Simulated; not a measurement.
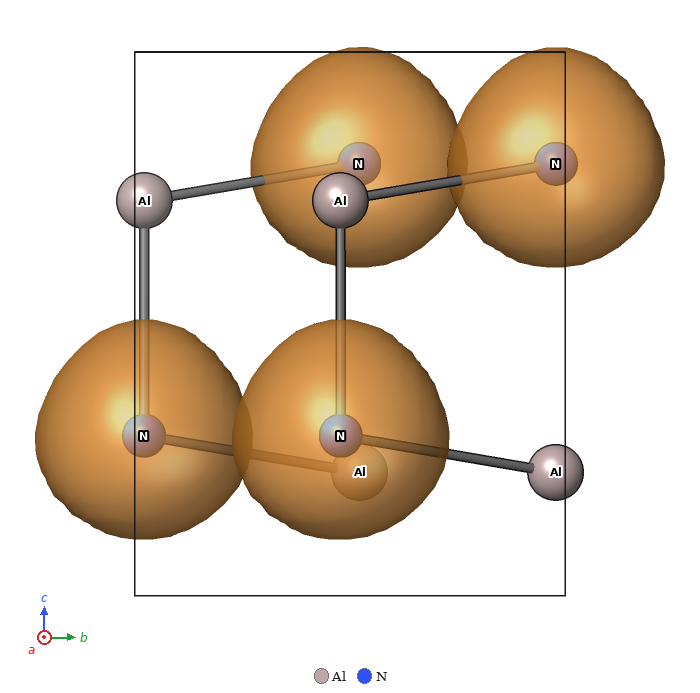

The picture shows: AlN. Isosurface of the valence charge density (pseudo) at 0.8 e/Å³ (orange), seen along the a axis. Sticks mark near contacts.

Space group Pna2₁; a point of a scan over the structure, not its minimum; a cell that goes back to a database of computed crystals (as listed there, or changed since), not necessarily the ambient phase; not relaxed (largest force 1.6 eV/Å); computed pressure about 7 GPa in this cell; PAW files of the earlier set (soft_1).

Method: DFT PBE, scalar-relativistic, plane waves, PAW.

In a PAW calculation such maps are meaningful between the atoms, not at the nuclei.

Which contacts does the surface bridge?

At this value the density breaks into separate islands; it holds about 50 % of the electrons treated as valence. It bridges none of the near contacts. It is pinched off along the sampled Al–N (1.81 Å) and Al–N (1.93 Å) contacts. On the grid the lowest density along these lines, outside the cores, is 0.64 e/Å³ (Al–N, 1.81 Å) and 0.52 e/Å³ (Al–N, 1.93 Å).

Timing: the PBE single point behind this (8 atoms in its input) needed 20 s on 2 threads of Arm Neoverse N1, with a peak memory of 0.39 GiB. The command was `dft run input.yaml --threads 2 --pin off --max-ram 4096MiB --backend cpu --events-out ev --progress --plain --runs-dir out`. The host was shared, so the time is rough. The program was a development build.
